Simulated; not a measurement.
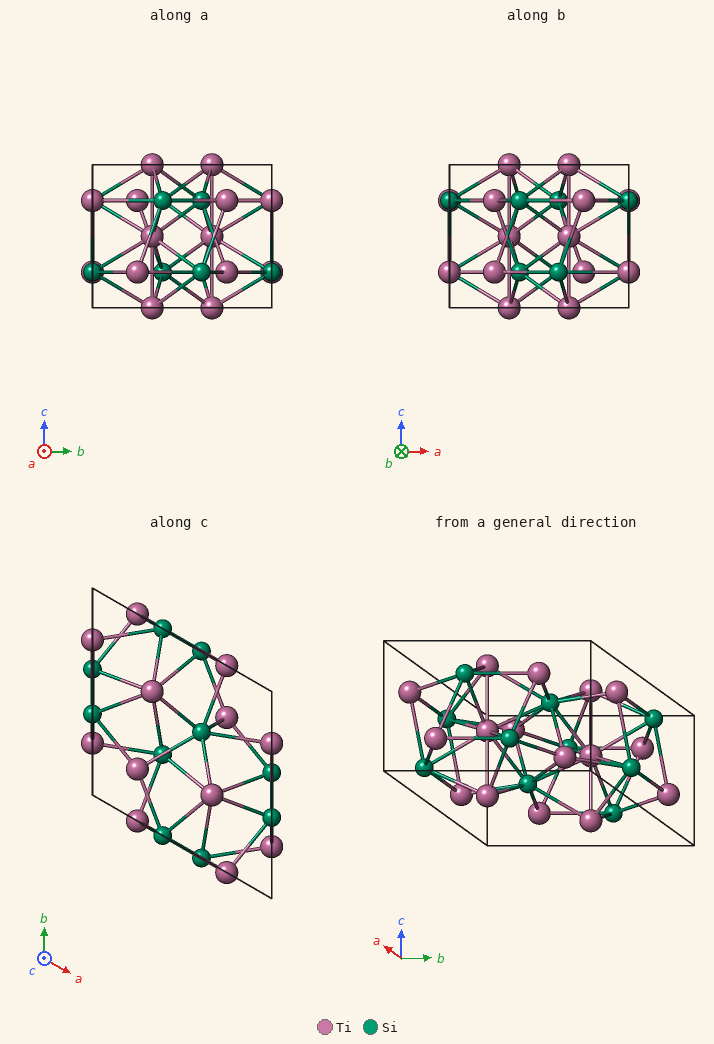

View along the a axis, along the b axis, along the c axis and from a general direction, drawn as a ball-and-stick model. The conventional unit cell is outlined; an atom on or near a face, edge or corner is repeated at each equivalent position.

Connected in the drawing: Si–Ti up to 3.23 Å, Ti–Ti up to 2.94 Å (cut-off distances).

Q: What is the formula unit?

A: Ti$_{5}$Si$_{3}$. The cell holds 10 Ti, 6 Si, counting shared atoms by their share.

Q: What are the crystal system and the lattice centring?

A: Primitive hexagonal.

Q: Which of the 230 space groups is it?

A: P6_3/mcm (No. 193), with Ti on 4d, Ti on 6g and Si on 6g.

Q: What is the topology of the bonding, in broad terms?

A: The bonds build a three-dimensional framework.

The structure was taken from a structure as deposited in the Crystallography Open Database. The atoms were relaxed in a fixed cell with the program, DFT, PBE, plane-wave PAW, scalar-relativistic.

Time and hardware: the run behind this (16 atoms in its input) took 17 s (wall time) on 4 threads of AMD EPYC 9R45 (Zen 5), with a peak memory of 1.2 GiB. The host was shared, so the time is rough. The program was a development build.
